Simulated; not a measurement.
```
Al Cu
1.0
     4.02181    0.00000    0.00000
     0.00000    4.02181    0.00000
     0.00000    0.00000    3.35258
Al Cu
3 1
Direct
  0.00000 0.50000 0.50000
  0.50000 0.00000 0.50000
  0.50000 0.50000 0.00000
  0.00000 0.00000 0.00000
```

Space group P4/mmm; a point of a scan over the structure, not its minimum; a cell that goes back to a database of computed crystals (as listed there, or changed since), not necessarily the ambient phase; computed pressure about 7 GPa in this cell; computed without spin polarisation; PAW files of the earlier set (soft_1).

Theory: DFT LDA, scalar-relativistic, plane waves, PAW.

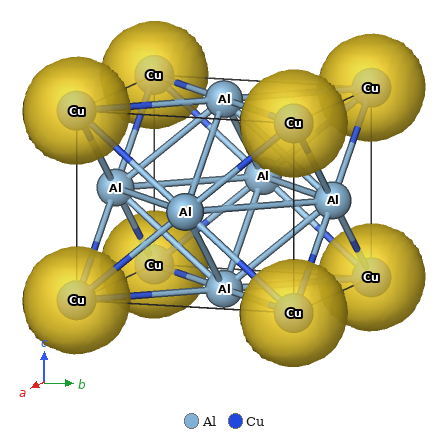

Al₃Cu. Isosurface of the valence charge density (pseudo) at 0.5 e/Å³ (yellow), seen slightly off an axis. Sticks mark near contacts.

Which contacts does the surface bridge?

Answer. At this value the density breaks into separate islands; it holds about 60 % of the electrons treated as valence (semicore included). It bridges none of the near contacts. It is pinched off along the sampled Al–Al (2.62 Å), Al–Cu (2.62 Å), Al–Al (2.84 Å) and Al–Cu (2.84 Å) contacts. On the grid the lowest density along these lines, outside the cores, is 0.25 e/Å³ (Al–Al, 2.62 Å), 0.23 e/Å³ (Al–Cu, 2.62 Å), 0.22 e/Å³ (Al–Al, 2.84 Å) and 0.22 e/Å³ (Al–Cu, 2.84 Å).

Cost: the LDA single point behind this (4 atoms in its input) took 20 s (wall time) on 2 threads of Arm Neoverse N1, with a peak memory of 0.47 GiB. The command was `dft run input.yaml --threads 2 --pin off --max-ram 4096MiB --backend cpu --events-out ev --progress --plain --runs-dir out`. The host was shared, so the time is rough. The program was a development build.
